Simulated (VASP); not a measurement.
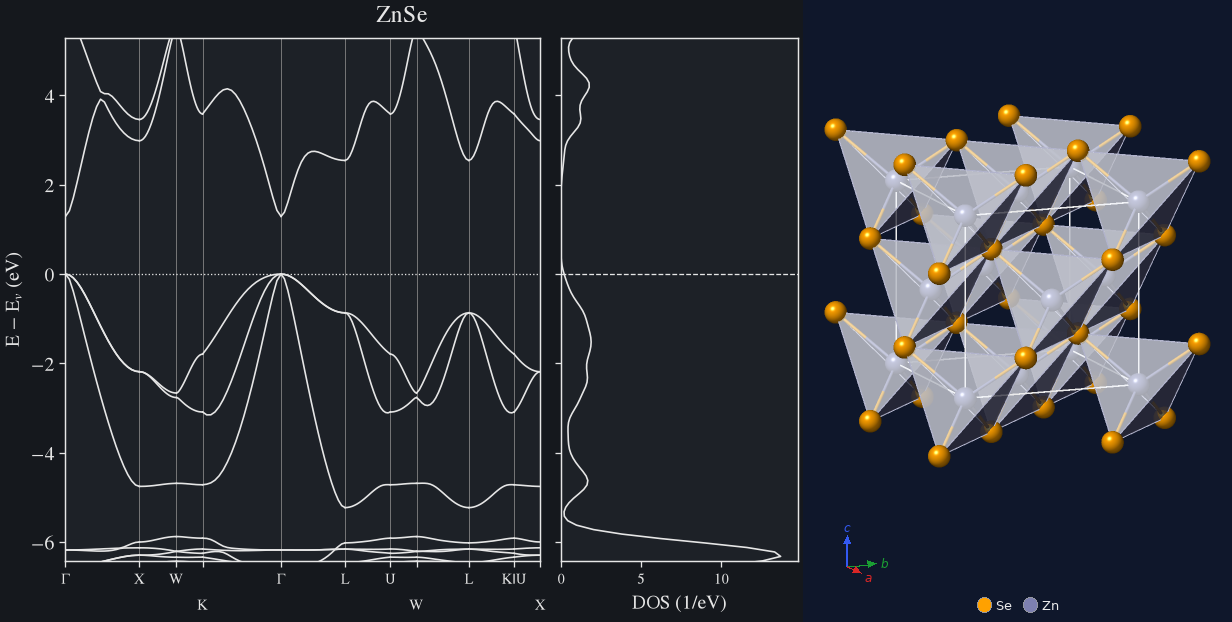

Band structure and density of states, beside the structure. Energies are counted from the top of the valence band. The DOS curve is built from the levels of the k mesh with Gaussians 0.55 eV wide, which also blur the band edges; ripples of that width can come from the mesh.

This input was run:

INCAR:
```
PREC = Accurate
ENCUT = 520
EDIFF = 1E-6
ISMEAR = -1
SIGMA = 0.05
LREAL = F
LASPH = T
NELM = 60
ALGO = Normal
ISIF = 2
LWAVE = F
LCHARG = F
GGA = PE
NBANDS = 16
```

KPOINTS:
```
Automatic mesh
0
Gamma
  8 8 8
```

POSCAR:
```
ZnSe
1.0
    0.0000000000      2.8338000000      2.8338000000
    2.8338000000      0.0000000000      2.8338000000
    2.8338000000      2.8338000000      0.0000000000
Se Zn
1 1
Direct
    0.7500000000      0.7500000000      0.7500000000
    0.0000000000      0.0000000000      0.0000000000
```

KPOINTS_OPT:
```
path GXWKGLUWLK,UX
20
line-mode
reciprocal
 0.0000000000  0.0000000000  0.0000000000  G
 0.5000000000  0.0000000000  0.5000000000  X

 0.5000000000  0.0000000000  0.5000000000  X
 0.5000000000  0.2500000000  0.7500000000  W

 0.5000000000  0.2500000000  0.7500000000  W
 0.3750000000  0.3750000000  0.7500000000  K

 0.3750000000  0.3750000000  0.7500000000  K
 0.0000000000  0.0000000000  0.0000000000  G

 0.0000000000  0.0000000000  0.0000000000  G
 0.5000000000  0.5000000000  0.5000000000  L

 0.5000000000  0.5000000000  0.5000000000  L
 0.6250000000  0.2500000000  0.6250000000  U

 0.6250000000  0.2500000000  0.6250000000  U
 0.5000000000  0.2500000000  0.7500000000  W

 0.5000000000  0.2500000000  0.7500000000  W
 0.5000000000  0.5000000000  0.5000000000  L

 0.5000000000  0.5000000000  0.5000000000  L
 0.3750000000  0.3750000000  0.7500000000  K

 0.6250000000  0.2500000000  0.6250000000  U
 0.5000000000  0.0000000000  0.5000000000  X
```

System: zincblende ZnSe, space group F-43m (No. 216), 2 atoms in the primitive cell.

Computed with VASP 6.6.1: PBE, VASP PAW PBE potentials, release 64 (Se, Zn), no spin polarisation, no spin-orbit coupling, 8×8×8 k mesh, 520 eV cutoff, Fermi-Dirac smearing of 0.05 eV.

**Metal, semiconductor or insulator, and what is the gap?**

The material is gapped. The gap along this path is 1.29 eV and direct: both edges lie at Γ.

**How many bands meet at the valence-band top?**

Three bands meet at the valence-band top at Γ: it is triply degenerate (spin aside).

Spin-orbit coupling is left out, which matters for Se. LDA, GGA and most meta-GGA functionals understate gaps.

Timing: the PBE band structure behind this (2 atoms in its input) took 1.7 min on one MPI rank of Intel Xeon Platinum 8259CL (Skylake/Cascade Lake). Launch command: `mpirun -np 1 vasp_std > vasp.out`. The host was shared with other jobs, which can slow a run.
